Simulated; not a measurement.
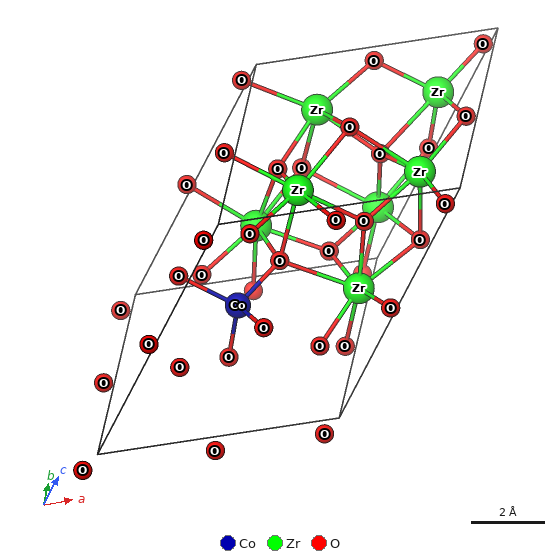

Crystal structure, ball-and-stick style, seen from a general direction. The lines enclose the supercell; boundary atoms appear with their images. The host is ZrO2, in a cell of 24 sites, and the cell carries a charge of +1.

Q: Identify the point defect.

A: Cobalt on a zirconium site (a substitutional impurity). It is bonded to four O in a tetrahedral arrangement at about 1.9 Å. Some metal-metal contacts may not be counted.

Run with DFT PBE, scalar-relativistic, plane waves, PAW and these settings: E_cut = 420 eV, 2×2×2 k-mesh, Gaussian smearing of 0.01 eV, collinear spins.

Q: Does the cell have a net magnetic moment?

A: Yes, a net moment of 6.0 μB per cell in this solution.

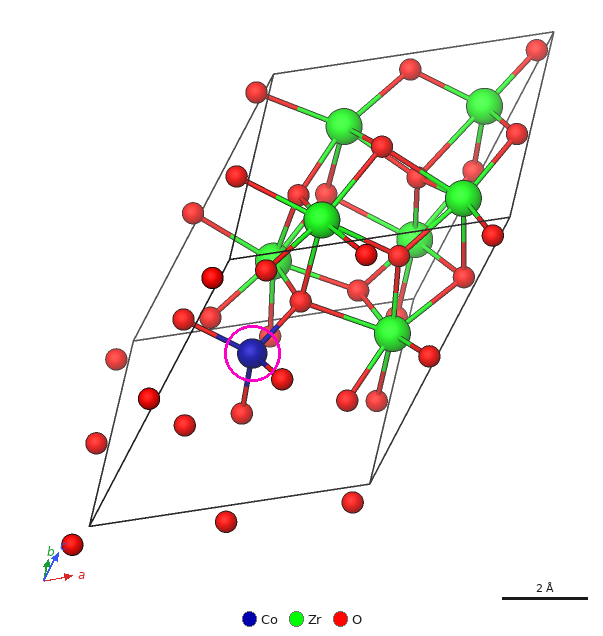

The same cell with a ring at the defect's site.

The atoms were relaxed in the host's cell with DFT PBE, scalar-relativistic, plane waves, PAW.

Timing: a run of the PBE relaxation behind this (24 atoms in its input) took 35 s (wall time) on 4 threads of Arm Neoverse V1, with a peak memory of 1.3 GiB. The machine was shared with other jobs. The program was a development build.
